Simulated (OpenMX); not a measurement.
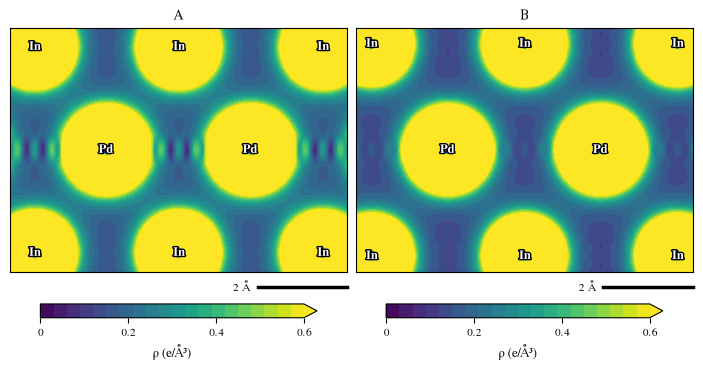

InPd. The valence pseudo-density of two cells that differ in size and shape, on the (011) plane of each (indices in the axes of the calculation cell), at one length scale and on one colour scale: B has 18.9 Å³ an atom and A 16.8.

Space group P4/mmm; a cell that goes back to a database of computed crystals (as listed there, or changed since), not necessarily the ambient phase.

Computed with Kohn-Sham DFT of a periodic cell, PBE, OpenMX 2013 PBE set (OpenMX).

The density is the valence pseudo-density of a pseudopotential calculation; it isn't the true density close to the nuclei.

### What changes from the larger cell to the smaller?

From the larger cell to the smaller, the shortest In–Pd contact goes from 2.91 to 2.80 Å, and the density at its midpoint from 0.22 to 0.26 e/Å³; the pressure goes from −2.5 to 13 GPa.

Time and hardware: of two timed runs behind this (PBE single point; inputs of 2 atoms), the shorter took 90 s of wall time and the longer 1.7 min, on one thread of Arm Neoverse V2. Launch command: `openmx InPd.dat -nt 1 > InPd.std`. The hosts were shared, so the times are rough.
